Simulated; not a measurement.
**What a change does: single-point calculation on InGaP$_{2}$**

System: InGaP$_{2}$ (4 atoms in the cell).
Method of the first run: DFT r2SCAN, scalar-relativistic, plane waves, PAW, no spin polarisation.

The structure derives from a Materials Project entry. Text and figures count atoms from 1; the logs count them from 0 in places.

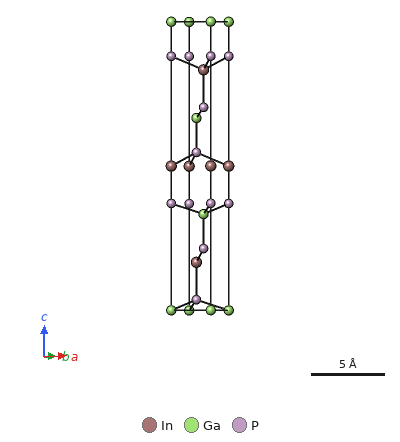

**Figure 1.** The input geometry (ball-and-stick view of the cell 3 times as large as that of the calculation, set on its symmetry axes, seen at an oblique angle). An atom can appear more than once, as a periodic image. Near neighbours in the periodic cell (some may lie outside the picture): In has 4 P at 2.52 to 2.58 Å; Ga has 4 P at 2.38 to 2.45 Å; P has 1 Ga at 2.38 Å and 3 In at 2.52 Å; P has 3 Ga at 2.45 Å and 1 In at 2.58 Å.

Input, the first run:
```yaml
crystal:
  lattice:
    - [2.0273717651, 1.1705036343, 6.6343427726]
    - [-2.0273717651, 1.1705036343, 6.6343427726]
    - [0.0, -2.3410072687, 6.6343427726]
  atoms:
    - { symbol: In, position: [0.500247, 0.500247, 0.500247] }
    - { symbol: Ga, position: [0.000219, 0.000219, 0.000219] }
    - { symbol: P, position: [0.119575, 0.119575, 0.119575] }
    - { symbol: P, position: [0.629958, 0.629958, 0.629958] }
basis:
  ecutwfc: 300
kpoints:
  mp_grid: { grid: [12, 12, 12] }
hamiltonian:
  xc: r2scan
scf:
  occupations: { method: gaussian, width: 0.02 }
output:
  forces: true
  stress: true
  eigenvalues: true
```

Launched with:
```bash
dft run input.yaml --threads 1 --pin off --max-ram 2560MiB --backend cpu --events-out ev --progress --plain --runs-dir out
```

Hardware: 1 thread of Intel Xeon @ 2.50GHz (Skylake/Cascade Lake), 189 GiB of memory available, shared host.

Output, shortened to warnings, some set-up lines, iterations and results (the first run):
```
Warning: basis.ecutwfc = 300 eV is below the records' recommended 500 eV, and the density's cutoff is lower with it unless basis.ecutrho_ratio is high enough to keep the records' density cutoff: compare with a run at a higher cutoff
Basis set: ecut = 300 eV, 1105 PW (Γ), FFT grids on a1−a3, a2−a3, a3, exchange–correlation on 96×96×160 points (64 copies of the dense FFT grid, shifted against one another)
Symmetry: 6 space group operations
k-points: 189 of 1728 (time reversal used)
Initial density: superposition of atomic densities (neutral atoms: chi_scale 0, normalization atom), corrected by the library's trained network
[...]
SCF iter   1: F=—  HF=-10921.755585 eV  |F-HF|=—  |Δ(HF+E_count)|=         —  Δρ=6.82e-3  dr2=3.28e-2  dr2_τ=1.90e-2  ethr=1.77e-3  ⟨swp⟩=6.4  Hψ=21006  notcnv=0
SCF iter   2: F=—  HF=-10921.781987 eV  |F-HF|=—  |Δ(HF+E_count)|=   2.64e-2  Δρ=3.43e-3  dr2=5.33e-3  dr2_τ=1.47e-4  ethr=9.12e-5  ⟨swp⟩=3.1  Hψ=8872  notcnv=0
SCF iter   3: F=—  HF=-10921.783442 eV  |F-HF|=—  |Δ(HF+E_count)|=   1.45e-3  Δρ=1.20e-3  dr2=7.10e-4  dr2_τ=1.41e-5  ethr=1.48e-5  ⟨swp⟩=2.0  Hψ=7866  notcnv=0
SCF iter   4: F=—  HF=-10921.783459 eV  |F-HF|=—  |Δ(HF+E_count)|=   1.72e-5  Δρ=2.77e-4  dr2=6.99e-5  dr2_τ=2.63e-6  ethr=1.97e-6  ⟨swp⟩=2.0  Hψ=7493  notcnv=0
SCF iter   5: F=—  HF=-10921.783435 eV  |F-HF|=—  |Δ(HF+E_count)|=   2.40e-5  Δρ=9.41e-5  dr2=1.11e-5  dr2_τ=5.78e-7  ethr=1.94e-7  ⟨swp⟩=2.0  Hψ=7504  notcnv=0
SCF iter   6: F=—  HF=-10921.783442 eV  |F-HF|=—  |Δ(HF+E_count)|=   6.47e-6  Δρ=1.42e-5  dr2=3.54e-7  dr2_τ=1.73e-8  ethr=3.07e-8  ⟨swp⟩=2.1  Hψ=5930  notcnv=0
SCF iter   7: F=-10921.783442 eV  HF=-10921.783442 eV  |F-HF|=1.45e-8  |Δ(HF+E_count)|=   8.78e-8  Δρ=5.27e-6  dr2=3.64e-8  dr2_τ=1.74e-9  ethr=2.78e-10  ⟨swp⟩=6.9  Hψ=19650  …
SCF 1 converged in 7 iterations: F = -10921.783442 eV  dr2 = 3.64e-8
SCF converged after 7 iterations
Free energy (F): -10921.783442 eV
Harris-Foulkes:  -10921.783442 eV  (|F-HF|=1.45e-8)
Internal energy: -10921.783442 eV  (E = F + TS)
E sigma→0 (E₀):  -10921.783442 eV
Fermi energy:    6.940685 eV
--- Per-component energies (eV) ---
  E_band       = -145.643151
  E_kinetic    = 497.121048
  E_local      = -3669.545805  (includes V_loc(G=0)·N_el)
  E_nonlocal   = 863.723275
  E_hartree    = 1601.491864
  E_xc         = -378.743699
  E_vxc        = -294.303600  (∫ρ·V_xc dr)
  E_paw        = -7344.040571  (= ΣΔE_a)
  E_vpaw       = -761.797817  (= ΣTr[D̂ρ^β])
  E_aug_tail   = -0.000430  (compensation charges beyond the density's cutoff)
  E_vtau       = 16.176383  (kinetic-family band-sum trace: ∫τ·v_τ [+ j·A + Jᵃ·Aᵃ] dr)
  E_ewald      = -2491.919914
  E_core_change = 0.130792  (= ΣΔE_core)
  E_smearing   = -0.000000  (= −TS)
  E_closure    = 0.000000  (closes the sum)
  Σ components = -10921.783442   (vs F -10921.783442, Δ=0.00e0)
--- Forces (eV/Å), atoms counted from 1 ---
  atom   1  In     0.00000000    -0.00000000     0.03105690
  atom   2  Ga     0.00000000    -0.00000000     0.04787007
  atom   3  P      0.00000000     0.00000000    -0.03277701
  atom   4  P      0.00000000     0.00000000    -0.04617454
  max |Σ_I F_I| component: 2.46e-5 eV/Å
--- Stress (GPa, compression-positive) ---
       -1.938033       0.000000       0.000000
        0.000000      -1.938033      -0.000000
        0.000000      -0.000000      -1.882380
  P = ⅓ Tr σ = -1.9195 GPa (-19.195 kbar)
```

For the second run the input was changed thus:
```diff
-    - [2.0273717651, 1.1705036343, 6.6343427726]
-    - [-2.0273717651, 1.1705036343, 6.6343427726]
-    - [0.0, -2.3410072687, 6.6343427726]
+    - [1.9971957814, 1.1903523681, 6.5495699663]
+    - [-2.0430918142, 1.2104463842, 6.56005001]
+    - [-0.005546088, -2.3753707097, 6.5503236935]
-    - { symbol: In, position: [0.500247, 0.500247, 0.500247] }
-    - { symbol: Ga, position: [0.000219, 0.000219, 0.000219] }
-    - { symbol: P, position: [0.119575, 0.119575, 0.119575] }
-    - { symbol: P, position: [0.629958, 0.629958, 0.629958] }
+    - { symbol: In, position: [0.5056456588, 0.4786756005, 0.5156452383] }
+    - { symbol: Ga, position: [-0.0003219987, -0.0014601257, 0.0065673793] }
+    - { symbol: P, position: [0.1556838658, 0.1251634026, 0.0792895893] }
+    - { symbol: P, position: [0.6157836579, 0.6235919141, 0.6490257067] }
-  mp_grid: { grid: [12, 12, 12] }
+  mp_grid: { grid: [8, 8, 8] }
```

How does the second run compare with the first run?

With the same functional and potentials, the second run lies 54.5 meV per atom higher (other lines of the input change too). The gap on the mesh goes from 0.96 to 0.73 eV. The pressure goes from −1.92 to −1.30 GPa. The largest force goes from 0.048 to 2.056 eV/Å. The volume per atom goes from 23.62 to 23.67 Å³. The number of SCF iterations is the same. The irreducible k-points go from 189 to 260. The plane waves at Γ go from 1105 to 1109. On the same kind of shared host the second run took about 1.6 times as long.

Output, shortened to warnings, some set-up lines, iterations and results (the second run):
```
Warning: basis.ecutwfc = 300 eV is below the records' recommended 500 eV, and the density's cutoff is lower with it unless basis.ecutrho_ratio is high enough to keep the records' density cutoff: compare with a run at a higher cutoff
Basis set: ecut = 300 eV, 1109 PW (Γ), FFT grids on a1−a2, a1−a3, a1, exchange–correlation on 96×96×160 points (64 copies of the dense FFT grid, shifted against one another)
Symmetry: 1 space group operations
k-points: 260 of 512 (time reversal used)
Initial density: superposition of atomic densities (neutral atoms: chi_scale 0, normalization atom), corrected by the library's trained network
[...]
SCF iter   1: F=—  HF=-10921.536950 eV  |F-HF|=—  |Δ(HF+E_count)|=         —  Δρ=6.79e-3  dr2=3.12e-2  dr2_τ=1.97e-2  ethr=1.77e-3  ⟨swp⟩=6.5  Hψ=29001  notcnv=0
SCF iter   2: F=—  HF=-10921.563817 eV  |F-HF|=—  |Δ(HF+E_count)|=   2.69e-2  Δρ=3.45e-3  dr2=5.28e-3  dr2_τ=1.43e-4  ethr=8.68e-5  ⟨swp⟩=3.0  Hψ=11872  notcnv=0
SCF iter   3: F=—  HF=-10921.565323 eV  |F-HF|=—  |Δ(HF+E_count)|=   1.51e-3  Δρ=1.18e-3  dr2=6.87e-4  dr2_τ=1.39e-5  ethr=1.47e-5  ⟨swp⟩=2.0  Hψ=10839  notcnv=0
SCF iter   4: F=—  HF=-10921.565331 eV  |F-HF|=—  |Δ(HF+E_count)|=   8.54e-6  Δρ=2.74e-4  dr2=6.63e-5  dr2_τ=2.45e-6  ethr=1.91e-6  ⟨swp⟩=2.0  Hψ=10299  notcnv=0
SCF iter   5: F=—  HF=-10921.565311 eV  |F-HF|=—  |Δ(HF+E_count)|=   2.00e-5  Δρ=9.37e-5  dr2=1.06e-5  dr2_τ=5.39e-7  ethr=1.84e-7  ⟨swp⟩=2.0  Hψ=10372  notcnv=0
SCF iter   6: F=—  HF=-10921.565318 eV  |F-HF|=—  |Δ(HF+E_count)|=   6.61e-6  Δρ=1.35e-5  dr2=3.36e-7  dr2_τ=1.25e-8  ethr=2.95e-8  ⟨swp⟩=2.1  Hψ=8007  notcnv=0
SCF iter   7: F=-10921.565318 eV  HF=-10921.565318 eV  |F-HF|=9.97e-9  |Δ(HF+E_count)|=   9.64e-8  Δρ=4.91e-6  dr2=3.42e-8  dr2_τ=1.53e-9  ethr=2.78e-10  ⟨swp⟩=7.1  Hψ=27615  …
SCF 1 converged in 7 iterations: F = -10921.565318 eV  dr2 = 3.42e-8
SCF converged after 7 iterations
Free energy (F): -10921.565318 eV
Harris-Foulkes:  -10921.565318 eV  (|F-HF|=9.97e-9)
Internal energy: -10921.565318 eV  (E = F + TS)
E sigma→0 (E₀):  -10921.565318 eV
Fermi energy:    7.006124 eV
--- Per-component energies (eV) ---
  E_band       = -147.193372
  E_kinetic    = 497.324059
  E_local      = -3676.455115  (includes V_loc(G=0)·N_el)
  E_nonlocal   = 863.779600
  E_hartree    = 1603.996411
  E_xc         = -378.819123
  E_vxc        = -294.408053  (∫ρ·V_xc dr)
  E_paw        = -7343.937746  (= ΣΔE_a)
  E_vpaw       = -761.617021  (= ΣTr[D̂ρ^β])
  E_aug_tail   = -0.000388  (compensation charges beyond the density's cutoff)
  E_vtau       = 16.189901  (kinetic-family band-sum trace: ∫τ·v_τ [+ j·A + Jᵃ·Aᵃ] dr)
  E_ewald      = -2487.583807
  E_core_change = 0.130792  (= ΣΔE_core)
  E_smearing   = -0.000000  (= −TS)
  E_closure    = 0.000000  (closes the sum)
  Σ components = -10921.565318   (vs F -10921.565318, Δ=0.00e0)
--- Forces (eV/Å), atoms counted from 1 ---
  atom   1  In    -0.02163987     1.85455230     0.19371500
  atom   2  Ga    -0.12564732    -0.21989117    -0.33057342
  atom   3  P     -0.04539129    -2.05355975    -0.09033347
  atom   4  P      0.19268037     0.41890000     0.22717723
  max |Σ_I F_I| component: 1.47e-5 eV/Å
--- Stress (GPa, compression-positive) ---
       -3.590356       0.376912      -0.082904
        0.376912      -0.952734       1.579463
       -0.082904       1.579463       0.634654
  P = ⅓ Tr σ = -1.3028 GPa (-13.028 kbar)
```

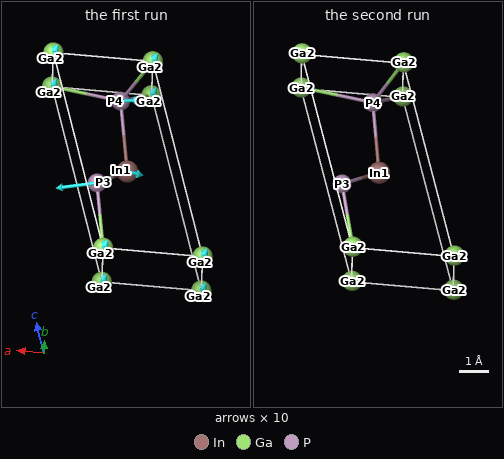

**Figure 2.** The two input geometries at one scale (ball-and-stick view of the reduced cell, seen at an oblique angle). The teal arrows on the first give the shifts of the atoms relative to the cell, with their mean removed, magnified 10 times. The largest move relative to the cell is that of P3, 0.15 Å. By element the largest moves are P 0.15 Å, In 0.06 Å, Ga 0.04 Å. (The mean shift of all atoms is removed.) Cell: a 4.055 → 4.124 Å (+1.7 %), b 4.055 → 4.040 Å (−0.4 %), c 7.035 → 6.977 Å (−0.8 %), α 73.3° → 72.8°, β 73.3° → 72.7°, γ 60.0° → 60.1°. Volume +0.2 %. Among the contacts that change: In1–P3 2.523 → 2.369 Å, Ga2–P4 2.454 → 2.554 Å, Ga2–P3 2.376 → 2.335 Å, In1–P4 2.582 → 2.547 Å.

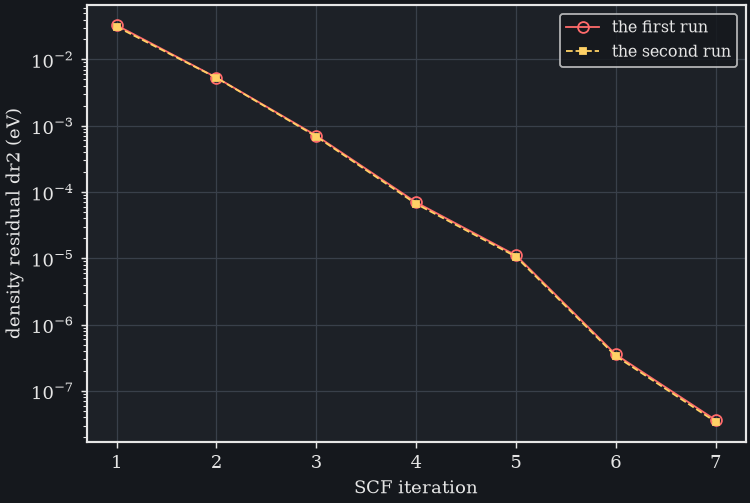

**Figure 3.** Convergence of the two runs: density residual dr2 against the SCF iteration. The first run takes 7 iterations in all, and the second run takes 7.

The two runs side by side:

```csv
quantity,the first run,the second run
outcome,converged,converged
free energy per atom (eV),−2730.4459,−2730.3913
gap on the mesh (eV),0.96,0.73
pressure (GPa),−1.92,−1.30
volume per atom (Å³),23.62,23.67
largest force (eV/Å),0.048,2.056
SCF iterations,7,7
irreducible k-points,189,260
plane waves at Γ,1105,1109
wall time (shared host),65 s,1.7 min
```

For both runs: Warnings: the cutoff is below the recommended one.
